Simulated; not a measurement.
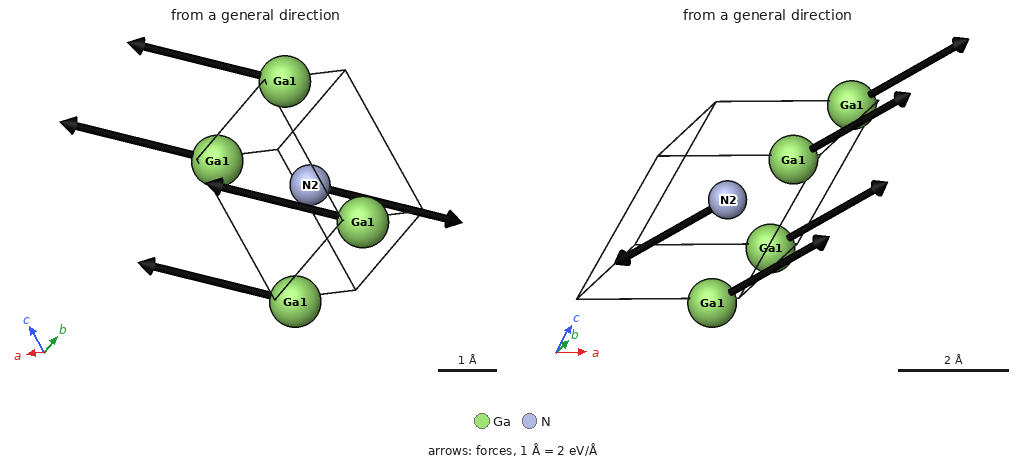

View from two general directions, drawn as a spheres-only model. Lines trace the edges of the simulation cell. The arrows are the computed forces on the atoms.

System: GaN. Computed with DFT r2SCAN, scalar-relativistic, plane waves, PAW. Settings: a cutoff energy of 500 eV, a 12×12×12 k-point grid, Gaussian smearing of 0.05 eV, no spin polarisation.

Q: Would an optimiser stop at this geometry?

A: No. The atoms still feel forces of up to about 5 eV/Å, far above a usual threshold of 0.01 to 0.03 eV/Å.

Q: Which atom feels the largest force?

A: Ga1 and N2, about 5 eV/Å.

The structure comes from a structure listed in the Materials Project. The cell was then strained or its atoms displaced on purpose. It was the input of a calculation with the program.

The r2SCAN single point behind this (2 atoms in its input) took 25 s (wall time) on one thread of Intel Xeon at 2.7 GHz, with a peak memory of 0.56 GiB. The host was shared with other jobs. The program was a development build.
